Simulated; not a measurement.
The structure in question:

```xyz
3
Lattice="3.9331 0.0000 0.0000 -1.9666 3.4062 0.0000 0.0000 0.0000 6.5275" Properties=species:S:1:pos:R:3 pbc="T T T"
Mg    0.0000    0.0000    0.0000
Br    0.0000    2.2708    1.5240
Br    1.9666    1.1354    5.0035
```

Q: Interpret the file: composition, symmetry and coordination.

A: The material is MgBr$_{2}$. The structure has P-3m1 (No. 164) symmetry and a primitive hexagonal lattice. Its structure type: cadmium iodide (CdI₂, 1T) type. In the cell are 1 Mg, 2 Br, which makes 1 formula unit. The polyhedra are MgBr6 octahedra; they share edges. Mg bonds to six Br in an octahedral arrangement at 2.73 Å. Br is coordinated by three Mg in a trigonal pyramidal arrangement at 2.73 Å. The contacts within bonding distance build MgBr2 layers parallel to (001).

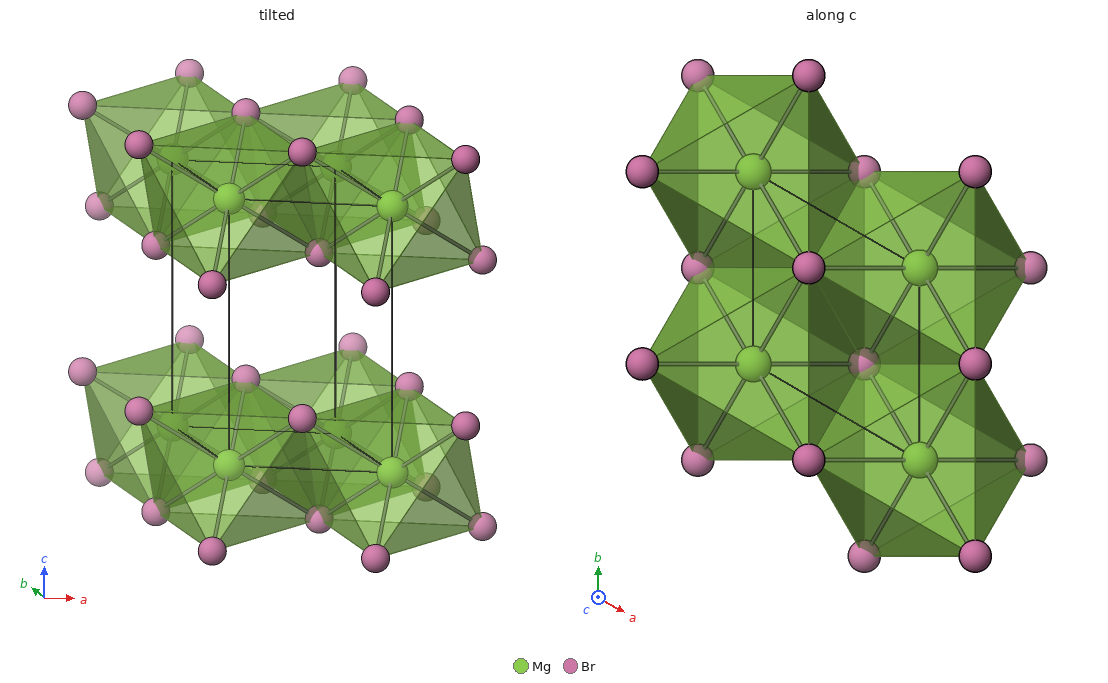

Drawn in the polyhedral manner and seen slightly off an axis and along the c axis. The conventional unit cell is outlined; an atom on or near a face, edge or corner is repeated at each equivalent position. Some neighbours outside the box are added. Colours: magnesium green, bromine pink.

It derives from a structure listed in the Materials Project. Earlier steps of the study may have refined or changed the cell and positions. It was run through an electronic-structure code as a DFT input.

Run time: the PBE single point behind this (3 atoms in its input) needed 3.1 s of wall time on one thread (processor not recorded). The command was `dft run input.yaml --threads 1 --pin off --max-ram 1331MiB --backend cpu --events-out ev --progress --plain --runs-dir out`. The program was a development build.
